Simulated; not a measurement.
# Single-point calculation of NiSb

System: NiSb (P6₃/mmc, 4 atoms in the cell).
Method: DFT r2SCAN, scalar-relativistic, plane waves, PAW, spin-polarised.

The structure derives from an entry of the Crystallography Open Database. Figures and captions count atoms from 1; the log counts them from 0 in places.

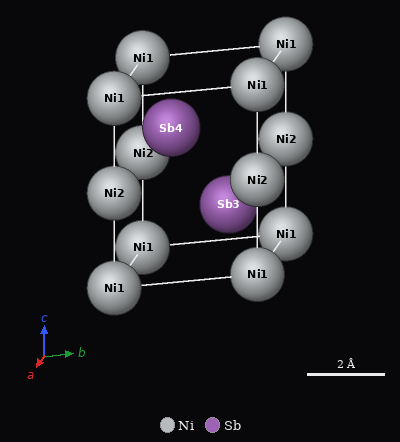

Fig. 1: The input geometry (spheres-only view of the cell of the calculation, seen slightly off an axis; atoms are numbered from 1 in the order of the input). An atom can appear more than once, as a periodic image.

Key numbers

- outcome: converged
- space group (tolerance 0.01 Å): P6₃/mmc (194)
- electrons treated: 66
- free energy: −24689.8309 eV
- Fermi energy: 14.609 eV
- gap on the k-point mesh: none (metallic)
- net moment of the cell: 0.00 μB
- integrated absolute moment: 0.00 μB
- pressure: −3.44 GPa
- largest force (length of the vector): under 0.001 eV/Å
- hardware: 4 threads of Arm Neoverse V2, 24 GiB of memory available, shared host
- wall time: 34 s (CPU time 2.2 min)
- peak memory: 0.82 GiB

Remarks

The program warns: starting moments were lost or changed; no lower state was ruled out.

Input
```yaml
crystal:
  lattice:
    - [3.9710518376, 0.0, 0.0]
    - [-1.9855259188, 3.4390317711, 0.0]
    - [0.0, 0.0, 5.1680081343]
  atoms:
    - { symbol: Ni, position: [0.0, 0.0, 0.0], spin: 0.8 }
    - { symbol: Ni, position: [0.0, 0.0, 0.5], spin: 0.8 }
    - { symbol: Sb, position: [0.3333333333, 0.6666666667, 0.25] }
    - { symbol: Sb, position: [0.6666666667, 0.3333333333, 0.75] }
basis:
  ecutwfc: 500
  ecutrho_ratio: 4
kpoints:
  mp_grid: { grid: [10, 10, 8] }
hamiltonian:
  xc: r2scan
scf:
  occupations: { method: gaussian, width: 0.05 }
output:
  forces: true
  stress: true
  eigenvalues: true
  populations: true
  write_density: true
  write_potential: true
  elf: true
  volumetric_format: npy
magnetization:
  spin_polarized: true
```

Run as:
```bash
dft run input.yaml --threads 4 --pin off --max-ram 7168MiB --backend cpu --events-out ev --progress --plain --runs-dir out
```

Output
```
Engine: dft, aarch64-unknown-linux-gnu
Pseudopotentials: kind: paw
Pseudopotential: Ni, paw, valence charge 18, recommended cutoff 500 eV (meta_gga), Ni.paw
Pseudopotential: Sb, paw, valence charge 15, recommended cutoff 500 eV (meta_gga), Sb.paw
Functional definition: r2SCAN
  parameter k0 = 0.174
  parameter k1 = 0.065
  parameter a1 = 4.9479
  exchange = r2scan_x(k0 = k0, k1 = k1, a1 = a1)
  correlation = r2scan_c
Crystal: 4 atoms, lattice volume = 70.577 Å³
Basis set: ecut = 500 eV, 1801 PW (Γ), exchange–correlation on 120×120×160 points (64 copies of the dense FFT grid, shifted against one another)
Bands: 41, of which v1, the nominal top of the filled ones, is band 33 counted from 1 (32 counted from 0)
Symmetry: 24 space group operations
Space group: P63/mmc (ITA 194), of the structure as read, at distance tolerance 4.1e-5 Å
Magnetic group: BNS 194.263 (UNI 1493), of the structure as read, at distance tolerance 4.1e-5 Å
k-points: 70 of 800
Non-local potential: Ni, projectors of the file, l = 0: 3, l = 1: 2, l = 2: 3, l = 3: 1
Non-local potential: Sb, projectors of the file, l = 0: 2, l = 1: 2, l = 2: 2, l = 3: 2
PAW form: soft (Blöchl's): semilocal exchange-correlation on the pseudo side does not see the compensation charge
PAW frozen core: Ni, regenerated for the run's functional (the file was generated under x = pbe(κ = 0.804, μ = 0.2195149727645171), c = pbe(β = 0.06672455060314922))
PAW frozen core: Sb, regenerated for the run's functional (the file was generated under x = pbe(κ = 0.804, μ = 0.2195149727645171), c = pbe(β = 0.06672455060314922))
PAW one-centre angular grid: Ni, 590 points (default); XC on 160 Gauss nodes
PAW one-centre angular grid: Sb, 590 points (default); XC on 160 Gauss nodes
Initial density: superposition of atomic densities (chi_scale 0.1, normalization cell)
Starting moments: Σ|m| = 1.6 μB on 2 of 4 sites
Initial wavefunctions: pseudopotential atomic-orbital guess
Functional: x = r2scan, c = r2scan; τ floored in thin density (d = 2e-4 eV/Å³)
SCF iter   1: F=—  HF=-24685.284028 eV  |F-HF|=—  |Δ(HF+E_count)|=         —  Δρ=4.27e-2 (↑1.73e-2 ↓4.27e-2)  dr2=2.68e0  dr2_τ=1.97e-2  dr2_m=1.46e-1  M=0.965 μB ∫|m|=1.198 μB  β_m=0.76  ethr=3.10e-3  ⟨swp⟩=6.5  Hψ=22650  notcnv=0  defer=6
Mixer restart at iter 1: flushing history
preconditioner: auto → Kerker (q_TF=auto, 2.698 Å⁻¹)  [metal: Δε(μ)=0.018 eV  Ē_g=18.666 eV  σ=0.050 eV  W_gap=0.19  n_scr=22 (ndim 8)  ℏωp=31.3 eV  f_vac=0.000  D(μ)=1.84/eV (n_scr^D=8)]
spin=Collinear: Kerker preconditioning applied to the charge; magnetization (m = ρ↑ − ρ↓) channel mixes plain (no charge-response kernel on spin).
SCF iter   2: F=—  HF=-24687.407446 eV  |F-HF|=—  |Δ(HF+E_count)|=    2.12e0  Δρ=2.92e-2 (↑1.56e-2 ↓2.92e-2)  dr2=1.87e0  dr2_τ=2.79e-3  dr2_m=4.49e-2  M=0.840 μB ∫|m|=1.100 μB  β_m=0.30  ethr=3.10e-3  ⟨swp⟩=2.1  Hψ=7615  notcnv=0  defer=387  κ⁻¹=1.0e0(r=1)
SCF iter   3: F=—  HF=-24689.591061 eV  |F-HF|=—  |Δ(HF+E_count)|=    2.18e0  Δρ=1.43e-2 (↑1.43e-2 ↓1.29e-2)  dr2=5.93e-1  dr2_τ=5.99e-4  dr2_m=5.34e-2  M=0.331 μB ∫|m|=0.814 μB  β_m=0.30  ethr=2.83e-3  ⟨swp⟩=3.0  Hψ=10480  notcnv=0  defer=387  κ⁻¹=1.8e-2(r=2)
SCF iter   4: F=—  HF=-24688.966433 eV  |F-HF|=—  |Δ(HF+E_count)|=   6.25e-1  Δρ=1.73e-2 (↑1.17e-2 ↓1.73e-2)  dr2=1.90e-1  dr2_τ=2.07e-3  dr2_m=7.63e-2  M=0.128 μB ∫|m|=0.614 μB  β_m=0.35  ethr=8.98e-4  ⟨swp⟩=2.5  Hψ=8512  notcnv=0  defer=384  κ⁻¹=1.4e-2(r=3)
SCF iter   5: F=—  HF=-24689.762055 eV  |F-HF|=—  |Δ(HF+E_count)|=         —  Δρ=1.65e-2 (↑1.65e-2 ↓5.45e-3)  dr2=6.03e-2  dr2_τ=6.40e-4  dr2_m=7.31e-2  M=0.074 μB ∫|m|=0.292 μB  β_m=0.53  ethr=2.88e-4  ⟨swp⟩=3.0  Hψ=12203  notcnv=0  defer=384
Mixer restart at iter 5: flushing history
SCF iter   6: F=—  HF=-24689.790697 eV  |F-HF|=—  |Δ(HF+E_count)|=   2.86e-2  Δρ=1.21e-2 (↑1.21e-2 ↓2.43e-3)  dr2=5.01e-2  dr2_τ=3.64e-4  dr2_m=2.98e-2  M=0.064 μB ∫|m|=0.229 μB  β_m=0.30  ethr=9.14e-5  ⟨swp⟩=2.0  Hψ=6696  notcnv=0  defer=381  κ⁻¹=1.0e0(r=1)
SCF iter   7: F=—  HF=-24689.812392 eV  |F-HF|=—  |Δ(HF+E_count)|=   2.17e-2  Δρ=1.83e-3 (↑1.57e-3 ↓1.83e-3)  dr2=7.54e-3  dr2_τ=8.79e-5  dr2_m=9.17e-5  M=0.040 μB ∫|m|=0.097 μB  β_m=1.00  ethr=7.60e-5  ⟨swp⟩=2.2  Hψ=9809  notcnv=0  defer=381  κ⁻¹=3.8e-2(r=2)
SCF iter   8: F=—  HF=-24689.824717 eV  |F-HF|=—  |Δ(HF+E_count)|=   1.23e-2  Δρ=1.43e-3 (↑1.43e-3 ↓7.75e-4)  dr2=3.03e-3  dr2_τ=7.01e-6  dr2_m=1.79e-4  M=0.030 μB ∫|m|=0.068 μB  β_m=0.51  ethr=1.14e-5  ⟨swp⟩=2.0  Hψ=10387  notcnv=0  defer=381  κ⁻¹=2.9e-3(r=3)
SCF iter   9: F=—  HF=-24689.829081 eV  |F-HF|=—  |Δ(HF+E_count)|=   4.36e-3  Δρ=1.53e-3 (↑1.28e-3 ↓1.53e-3)  dr2=2.56e-3  dr2_τ=3.93e-6  dr2_m=4.67e-5  M=0.006 μB ∫|m|=0.009 μB  β_m=0.34  ethr=4.60e-6  ⟨swp⟩=2.0  Hψ=10971  notcnv=0  defer=382  κ⁻¹=1.1e-3(r=4)
SCF iter  10: F=—  HF=-24689.830310 eV  |F-HF|=—  |Δ(HF+E_count)|=   1.23e-3  Δρ=1.23e-3 (↑1.23e-3 ↓1.07e-3)  dr2=2.12e-3  dr2_τ=2.39e-6  dr2_m=2.20e-5  M=0.002 μB ∫|m|=0.006 μB  β_m=0.40  ethr=3.88e-6  ⟨swp⟩=1.4  Hψ=6244  notcnv=0  defer=382  κ⁻¹=5.7e-4(r=5)
SCF iter  11: F=—  HF=-24689.830940 eV  |F-HF|=—  |Δ(HF+E_count)|=   6.30e-4  Δρ=6.57e-4 (↑6.57e-4 ↓5.09e-4)  dr2=7.07e-4  dr2_τ=5.79e-7  dr2_m=1.55e-5  M=0.002 μB ∫|m|=0.004 μB  β_m=0.35  ethr=3.20e-6  ⟨swp⟩=1.6  Hψ=6029  notcnv=0  defer=383  κ⁻¹=2.1e-5(r=6)
SCF iter  12: F=—  HF=-24689.830898 eV  |F-HF|=—  |Δ(HF+E_count)|=   4.21e-5  Δρ=1.69e-4 (↑1.69e-4 ↓1.10e-4)  dr2=1.36e-5  dr2_τ=2.36e-7  dr2_m=6.11e-6  M=-0.001 μB ∫|m|=0.005 μB  β_m=0.30  ethr=1.07e-6  ⟨swp⟩=2.0  Hψ=8696  notcnv=0  defer=384  κ⁻¹=4.5e-6(r=7)
SCF iter  13: F=—  HF=-24689.830930 eV  |F-HF|=—  |Δ(HF+E_count)|=   3.23e-5  Δρ=1.72e-4 (↑8.94e-5 ↓1.72e-4)  dr2=2.70e-5  dr2_τ=3.52e-8  dr2_m=1.55e-6  M=-0.002 μB ∫|m|=0.005 μB  β_m=1.00  ethr=2.06e-8  ⟨swp⟩=2.0  Hψ=10410  notcnv=0  defer=384  κ⁻¹=3.0e-6(r=8)
SCF iter  14: F=—  HF=-24689.830941 eV  |F-HF|=—  |Δ(HF+E_count)|=   1.07e-5  Δρ=1.07e-4 (↑3.94e-5 ↓1.07e-4)  dr2=9.23e-6  dr2_τ=1.03e-8  dr2_m=8.16e-7  M=-0.001 μB ∫|m|=0.003 μB  β_m=1.00  ethr=2.06e-8  ⟨swp⟩=2.0  Hψ=7314  notcnv=0  defer=384  κ⁻¹=2.5e-6(r=8)
SCF iter  15: F=—  HF=-24689.830943 eV  |F-HF|=—  |Δ(HF+E_count)|=   1.94e-6  Δρ=2.69e-5 (↑1.10e-5 ↓2.69e-5)  dr2=2.19e-7  dr2_τ=1.34e-9  dr2_m=1.90e-7  M=-0.001 μB ∫|m|=0.002 μB  β_m=1.00  ethr=1.40e-8  ⟨swp⟩=1.6  Hψ=6525  notcnv=0  defer=384  κ⁻¹=4.4e-6(r=8)
SCF iter  16: F=—  HF=-24689.830946 eV  |F-HF|=—  |Δ(HF+E_count)|=   3.67e-6  Δρ=1.17e-5 (↑8.21e-6 ↓1.17e-5)  dr2=3.43e-8  dr2_τ=2.89e-10  dr2_m=5.53e-8  M=-0.001 μB ∫|m|=0.001 μB  β_m=0.62  ethr=3.32e-10  ⟨swp⟩=2.0  Hψ=10345  notcnv=0  defer=383  κ⁻¹=8.4e-7(r=8)
SCF iter  17: F=—  HF=-24689.830948 eV  |F-HF|=—  |Δ(HF+E_count)|=   2.12e-6  Δρ=9.37e-6 (↑9.37e-6 ↓5.43e-6)  dr2=9.17e-8  dr2_τ=7.36e-11  dr2_m=3.66e-9  M=-0.000 μB ∫|m|=0.000 μB  β_m=1.00  ethr=5.19e-11  ⟨swp⟩=3.0  Hψ=14104  notcnv=0  defer=383  κ⁻¹=3.5e-7(r=8)
SCF iter  18: F=—  HF=-24689.830949 eV  |F-HF|=—  |Δ(HF+E_count)|=   8.25e-8  Δρ=3.54e-6 (↑1.75e-6 ↓3.54e-6)  dr2=1.34e-8  dr2_τ=4.65e-11  dr2_m=7.16e-10  M=-0.000 μB ∫|m|=0.000 μB  β_m=1.00  ethr=5.19e-11  ⟨swp⟩=2.0  Hψ=10201  notcnv=0  defer=383  κ⁻¹=2.7e-7(r=8)
SCF iter  19: F=—  HF=-24689.830949 eV  |F-HF|=—  |Δ(HF+E_count)|=   4.26e-8  Δρ=9.52e-7 (↑9.52e-7 ↓8.11e-7)  dr2=2.22e-10  dr2_τ=4.77e-12  dr2_m=3.58e-10  M=-0.000 μB ∫|m|=0.000 μB  β_m=1.00  ethr=2.02e-11  ⟨swp⟩=2.0  Hψ=10340  notcnv=0  defer=383  κ⁻¹=2.1e-7(r=8)
SCF iter  20: F=-24689.830949 eV  HF=-24689.830949 eV  |F-HF|=4.37e-10  |Δ(HF+E_count)|=   5.16e-9  Δρ=6.45e-7 (↑3.97e-7 ↓6.45e-7)  dr2=4.24e-10  dr2_τ=1.27e-12  dr2_m=1.47e-11  M=-0.000 μB ∫|m|=0.000 μB  ethr=1.00e-12  ⟨swp⟩=11.3  Hψ=39697  notcnv=0
SCF 1 converged in 20 iterations: F = -24689.830949 eV  dr2 = 4.24e-10
  greatest PAW one-centre occupation: 1.001 electrons in one spin orbital (limit 2), on the Ni atom at site 1 (counted from 0), in its partial waves of l = 1
```

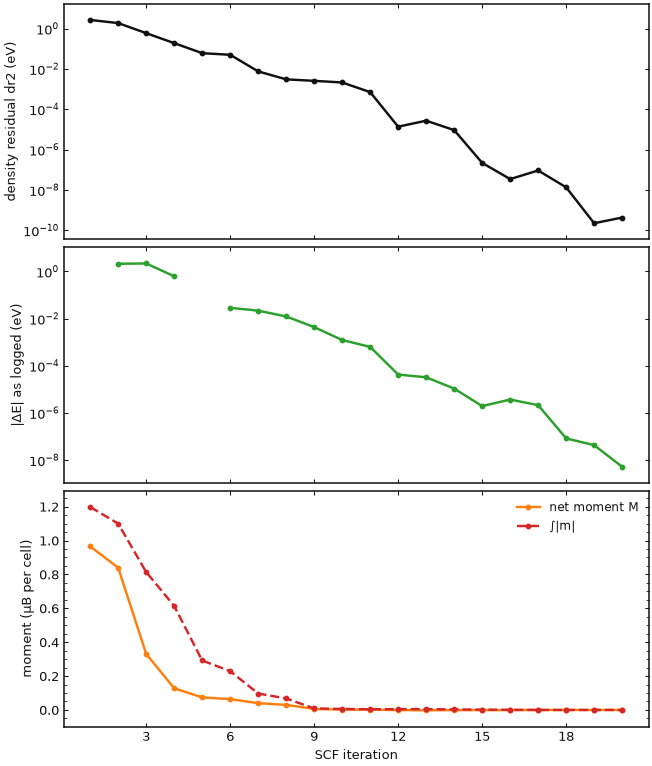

Fig. 2: Convergence of the self-consistent field: density residual dr2, size of the energy change and magnetic moment against the SCF iteration. The residual comes down, with one marked jump up, by a factor of about 2.5, at step 17. The net moment goes from 1.0 to 0.0 μB per cell, and ∫|m| falls to zero.

```
WARN: the starting moments were not kept: the SCF closed with an absolute magnetisation of 3.2e-5 μB, where they sum to 1.6 μB in size (2 sites). That is at most 0.1 of that sum. Measured as dr2_m measures the in/out step, that magnetisation stands 9.8e-10 eV from none, at or under the dr2_threshold of 1.0e-7 eV: it is no larger than a step whose dr2_m would equal this threshold. The system may hold no moment; this SCF shows only that its start led to no more than that. To try another start: raise the starting moments (crystal.atoms[].spin, magnetization.per_species, magnetization.initial_magnetization, or on a non-collinear deck that types none of these the spinor_matrix: blocks that start its atoms; where the total moment is fixed, keep their sum and leave initial_magnetization as it is; typed ones take the place of any that the run laid by itself, positive ones on a crystal's lanthanoids without a Hubbard term where scf.initial_density.shell_occupations: [] is typed) or, if the notice of its spin-set hold's release reads "site moments contracting" or "site moments show no strong build", lengthen the hold (scf.mixing.spin_hold: { on: { confirm: 4 } }). Each may lead to a state that holds a moment. A second SCF, from the converged charge density, with the starting moments and any scf.initial_density.shell_occupations laid on it anew, would have followed, and was not run: the deck does not ask for one (magnetization.retry_lost_moments is false, the default). To let it run, set magnetization.retry_lost_moments: true and run the deck again, where that key's refused combinations let it; where memory then withholds it, that run's warning says so.
this state was not tested for a lower state beside it, because the mixer in use, unlike msr1, does not test its closes by its own steps (another_mixer; see scf.mixing.algorithm and scf.lower_state_search)
SCF converged after 20 iterations
Magnetization: -0.0000 μB (33.0000 up, 33.0000 down)
Absolute magnetization: 0.0000 μB (∫|ρ↑−ρ↓|, with the PAW one-centre terms)
Spin contamination: 0.0000 ħ² per cell (⟨S²⟩ above its minimum at these occupations)
Per-site moments (μB) at R_I (Å): [(-1.2260352408437616e-5, 1.065901677699375), (-1.2260352408435768e-5, 1.065901677699375), (5.590604878037966e-7, 1.0855638617932881), (5.590604877870045e-7, 1.0855638617932881)]
Free energy (F): -24689.830949 eV
Harris-Foulkes:  -24689.830949 eV  (|F-HF|=4.37e-10)
Internal energy: -24689.829040 eV  (E = F + TS)
E sigma→0 (E₀):  -24689.829994 eV
Entropy (-TS):   -0.001909 eV (-0.477 meV/atom)
Fermi energy:    14.608931 eV
--- Per-component energies (eV) ---
  E_band       = -966.448993
  E_kinetic    = 983.641384
  E_local      = -11234.692979  (includes V_loc(G=0)·N_el)
  E_nonlocal   = 2020.402841
  E_hartree    = 4916.996764
  E_xc         = -412.225385
  E_vxc        = -439.527519  (∫ρ·V_xc dr)
  E_paw        = -12506.817498  (= ΣΔE_a)
  E_vpaw       = -2161.350718  (= ΣTr[D̂ρ^β])
  E_aug_tail   = 0.000472  (compensation charges beyond the density's cutoff)
  E_vtau       = 31.086233  (kinetic-family band-sum trace: ∫τ·v_τ [+ j·A + Jᵃ·Aᵃ] dr)
  E_ewald      = -8457.546576
  E_core_change = 0.411937  (= ΣΔE_core)
  E_smearing   = -0.001909  (= −TS)
  E_closure    = 0.000000  (closes the sum)
  Σ components = -24689.830949   (vs F -24689.830949, Δ=0.00e0)
--- Forces (eV/Å), atoms counted from 1 ---
  atom   1  Ni     0.00000000     0.00000000     0.00000000
  atom   2  Ni     0.00000000     0.00000000     0.00000000
  atom   3  Sb    -0.00000000     0.00000000     0.00000000
  atom   4  Sb     0.00000000    -0.00000000     0.00000000
  max |Σ_I F_I| component: 4.63e-18 eV/Å
--- Stress (GPa, compression-positive) ---
       -3.591660      -0.000000       0.000000
       -0.000000      -3.591660       0.000000
        0.000000       0.000000      -3.137400
  P = ⅓ Tr σ = -3.4402 GPa (-34.402 kbar)
--- Band table (eV; the first three rows and the last of 140) ---
  k-point 0 ↑: bands = ["-92.2767", "-92.2696", "-51.2429", "-51.2429", "-51.2351", "-51.2351", "-51.2076", "-51.1264", "-15.4840", "-15.4840", "-15.4632", "-15.4475", "-15.4243", "-15.4243", "-15.4241", "-15.4241", "-15.4240", "-15.4240", "1.2755", "5.9487", "8.1931", "10.6293", "10.6293", "11.4438", "11.9912", "11.9912", "12.4839", "12.4839", "13.2680", "13.2680", "14.5399", "15.1051", "15.1051", "17.0754", "17.0754", "18.0938", "18.7140", "20.0778", "21.3439", "21.3439", "22.8643"]
  k-point 1 ↑: bands = ["-92.2764", "-92.2698", "-51.2426", "-51.2426", "-51.2354", "-51.2354", "-51.2046", "-51.1295", "-15.4828", "-15.4828", "-15.4626", "-15.4480", "-15.4332", "-15.4332", "-15.4232", "-15.4232", "-15.4172", "-15.4172", "1.3670", "5.3846", "8.8509", "10.6838", "10.6838", "11.4963", "12.0247", "12.0247", "12.3991", "12.3991", "13.1441", "13.1441", "14.4648", "15.3030", "15.3030", "17.0687", "17.0687", "18.2369", "18.2468", "20.2145", "21.1289", "21.1289", "22.3901"]
  k-point 2 ↑: bands = ["-92.2756", "-92.2706", "-51.2417", "-51.2417", "-51.2363", "-51.2363", "-51.1958", "-51.1383", "-15.4791", "-15.4791", "-15.4607", "-15.4496", "-15.4438", "-15.4438", "-15.4204", "-15.4204", "-15.4132", "-15.4132", "1.6406", "4.4230", "10.0509", "10.8437", "10.8437", "11.6355", "12.1219", "12.1219", "12.1511", "12.1511", "12.9061", "12.9061", "14.3119", "15.7511", "15.7511", "17.0331", "17.0331", "17.1935", "18.6796", "20.3953", "20.7329", "20.7329", "21.5711"]
  k-point 69 ↓: bands = ["-92.2731", "-92.2731", "-51.2394", "-51.2394", "-51.2393", "-51.2393", "-51.1671", "-51.1671", "-15.4743", "-15.4743", "-15.4586", "-15.4586", "-15.4305", "-15.4305", "-15.4175", "-15.4175", "-15.4134", "-15.4134", "4.7209", "4.7209", "8.7966", "8.7966", "9.6103", "9.6103", "11.8741", "11.8741", "12.4957", "12.4957", "12.5848", "12.5848", "13.1285", "13.1285", "13.3930", "13.3930", "18.7832", "18.7832", "21.9989", "21.9989", "22.7576", "22.7576", "23.3603"]
--- Löwdin populations: 4 sites ---
  site symbol       q [e]    m [muB]
     0     Ni     17.6346    -0.0000
     1     Ni     17.6346    -0.0000
     2     Sb     15.1333     0.0000
     3     Sb     15.1333     0.0000
  spilling = 0.007032 (of n_electrons = 66.000000)
```

File populations.tsv
```
# site	symbol	l	j	q_up	q_dn
# orbitals = lowdin
# n_electrons = 66.000000
# spilling = 0.007032
0	Ni	0_3S	-	0.997035	0.997035
0	Ni	0_4S	-	0.328621	0.328620
0	Ni	1_3P	-	2.998733	2.998733
0	Ni	2_3D	-	4.492929	4.492940
1	Ni	0_3S	-	0.997035	0.997035
1	Ni	0_4S	-	0.328621	0.328620
1	Ni	1_3P	-	2.998733	2.998733
1	Ni	2_3D	-	4.492929	4.492940
2	Sb	0_5S	-	0.859513	0.859514
2	Sb	1_5P	-	1.708639	1.708637
2	Sb	2_4D	-	4.998504	4.998504
3	Sb	0_5S	-	0.859513	0.859514
3	Sb	1_5P	-	1.708639	1.708637
3	Sb	2_4D	-	4.998504	4.998504
```

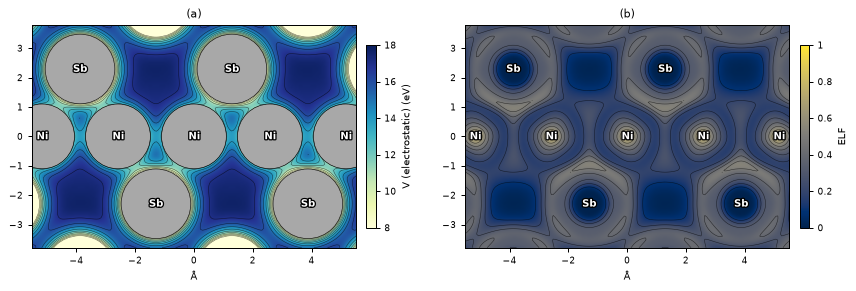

Fig. 3: (a) electrostatic potential (local pseudopotential plus Hartree) felt by an electron; (b) ELF on the (110) plane of the conventional cell. Grey discs, where drawn, cover atomic cores. Ni–Ni (2.58 Å): the ELF is about 0.25 at the midpoint; no shared electron pair. The strong features right at Ni lie inside the PAW spheres (semicore, d or f shells) and say nothing about bonding. Outside the cores the potential energy rises away from the atoms and is highest about 2.3 Å from the nearest atoms; outside the discs it spans about 10 eV, and its zero is arbitrary. In a PAW calculation such maps are meaningful between the atoms, not at the nuclei.

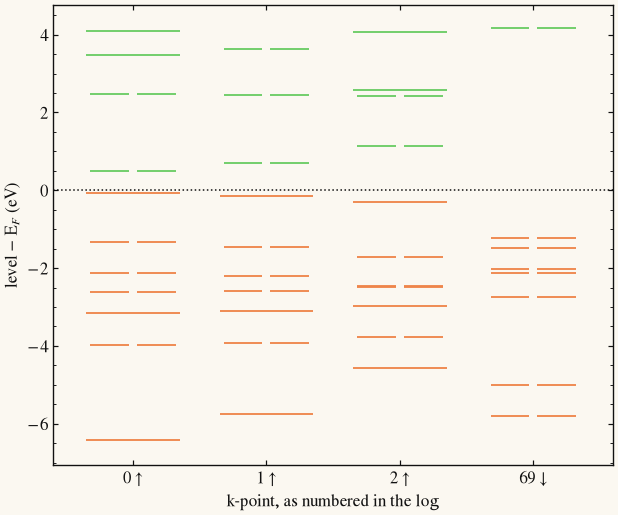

Fig. 4: Kohn–Sham levels near the Fermi level (dotted) at the few k-points that the log prints; levels within 0.02 eV of each other stand side by side. The system is metallic on the full mesh.
